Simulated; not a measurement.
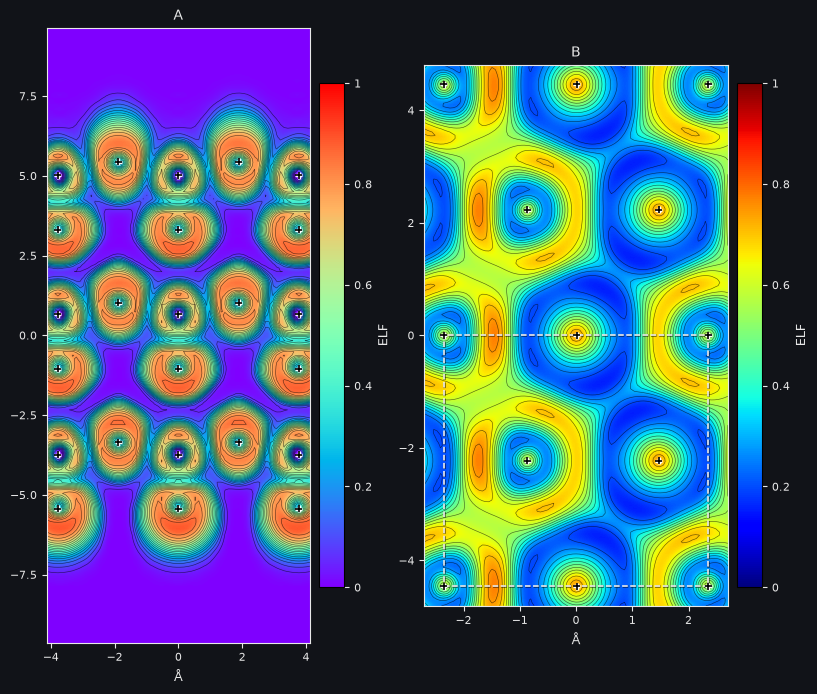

The electron localisation function of 2 systems, each on a plane through atoms (crosses mark nuclei in the plane).

Computed with DFT PBE, scalar-relativistic, plane waves, PAW.

System 1: SiNi, the (110) plane of the conventional cell. Space group Pmmn; computed without spin polarisation.

```xyz
4
Lattice="3.0266 0.0000 0.0000 0.0000 3.2735 0.0000 0.0000 0.0000 4.6978" Properties=species:S:1:pos:R:3 pbc="T T T"
Si    1.5133    1.6367    3.9569
Si    0.0000    0.0000    0.7408
Ni    1.5133    1.6367    1.6171
Ni    0.0000    0.0000    3.0807
```

System 2: WO₃ (slab), the (110) plane of the calculation cell, a cut from vacuum to vacuum. 

```cif
data_structure
_symmetry_space_group_name_H-M 'P 1'
_symmetry_Int_Tables_number 1
_cell_length_a 5.3430
_cell_length_b 5.3430
_cell_length_c 25.3320
_cell_angle_alpha 90.000
_cell_angle_beta 90.000
_cell_angle_gamma 90.000
_cell_volume 723.16
loop_
_atom_site_label
_atom_site_type_symbol
_atom_site_fract_x
_atom_site_fract_y
_atom_site_fract_z
_atom_site_occupancy
O1 O 0.50000 0.00000 0.28394 1
O2 O 0.00000 0.50000 0.28394 1
W1 W 0.50000 0.00000 0.35070 1
O3 O 0.75000 0.25000 0.36597 1
O4 O 0.25000 0.25000 0.36597 1
O5 O 0.25000 0.75000 0.36597 1
O6 O 0.75000 0.75000 0.36597 1
W2 W 0.00000 0.50000 0.35070 1
O7 O 0.50000 0.00000 0.45719 1
O8 O 0.00000 0.50000 0.45719 1
W3 W 0.50000 0.00000 0.52453 1
O9 O 0.75000 0.25000 0.53897 1
O10 O 0.25000 0.25000 0.53897 1
O11 O 0.25000 0.75000 0.53897 1
O12 O 0.75000 0.75000 0.53897 1
W4 W 0.00000 0.50000 0.52453 1
O13 O 0.50000 0.00000 0.62891 1
O14 O 0.00000 0.50000 0.62891 1
W5 W 0.50000 0.00000 0.69619 1
O15 O 0.75000 0.25000 0.71292 1
O16 O 0.25000 0.25000 0.71292 1
O17 O 0.25000 0.75000 0.71292 1
O18 O 0.75000 0.75000 0.71292 1
W6 W 0.00000 0.50000 0.69619 1
```

> Match each panel to its system.

Panel A is system 2, WO₃: the plane holds O and W. W–O (1.69 Å): the ELF peaks at about 0.75 in the valence shell of O, 0.5 Å from its nucleus, and is about 0.40 at the midpoint. Panel B is system 1, SiNi: the plane holds Si and Ni. Si–Ni (2.34 Å): the ELF peaks at about 0.70 in the valence shell of Si, 0.9 Å from its nucleus, and is about 0.45 at the midpoint.

Wall times: PBE single point (4 atoms), 25 s on one thread of Arm Neoverse V2; PBE relaxation (24 atoms), 14 min on 2 threads of Arm Neoverse V1. Launch command of the longer: `dft run input.yaml --threads 2 --pin off --max-ram 5120MiB --backend cpu --events-out ev --progress --plain --runs-dir out`. The times give a sense of scale, and aren't a controlled comparison. The hosts were shared with other jobs. The program was a development build.
